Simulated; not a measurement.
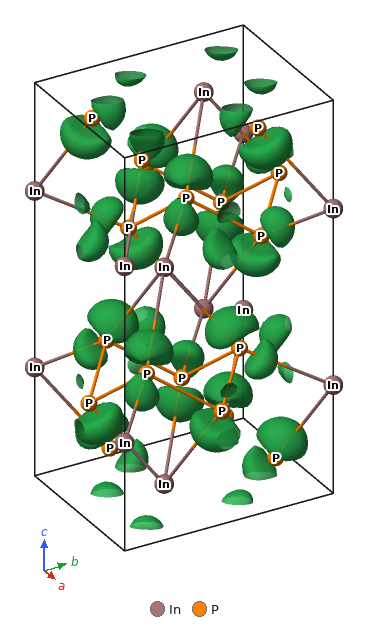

Figure 1: InP₃. Density of the Kohn–Sham states from −1.2 to 0.0 eV about the Fermi level (the filled states just under the Fermi level), scaled to one electron a cell: green surface at 0.02 1/Å³, in the conventional cell seen slightly off an axis.

Space group R-3m.

These are results of DFT PBEsol, scalar-relativistic, plane waves, PAW, not measurements.

In a PAW calculation such maps are meaningful between the atoms, not at the nuclei.

```xyz
24
Lattice="7.4490 0.0000 0.0000 -3.7245 6.4510 0.0000 0.0000 0.0000 9.8850" Properties=species:S:1:pos:R:3 pbc="T T T"
In    0.0000    0.0000    2.7233
In    3.7245    2.1503    6.0183
In    0.0000    4.3007    9.3134
In    3.7245    2.1503    0.5716
In    0.0000    4.3007    3.8667
In    0.0000    0.0000    7.1617
P     2.0667    3.1075    2.7480
P    -1.6577    5.2578    6.0430
P     5.7912    0.9571    9.3381
P     3.7245    0.2361    2.7480
P     0.0000    2.3864    6.0430
P     3.7245    4.5368    9.3381
P     5.3823    3.1075    2.7480
P     1.6578    5.2578    6.0430
P     1.6577    0.9571    9.3381
P    -2.0667    5.4939    0.5469
P     5.3822    1.1932    3.8420
P     1.6578    3.3436    7.1370
P     2.0668    5.4939    0.5469
P     2.0667    1.1932    3.8420
P    -1.6578    3.3436    7.1370
P     0.0000    1.9142    0.5469
P     3.7245    4.0646    3.8420
P     0.0000    6.2149    7.1370
```

Question: Which atoms and orbitals make up these states?

Answer: Löwdin projections on the PAW files' atomic orbitals give P 3p (80 %) and In 5p (10 %). In space (atomic cells sized by Bader volumes) the density divides as P about 85 % and In about 15 %.

Cost of the run: 8.8 s on 2 threads of Arm Neoverse V2, with other jobs on the host, peak memory 0.58 GiB.
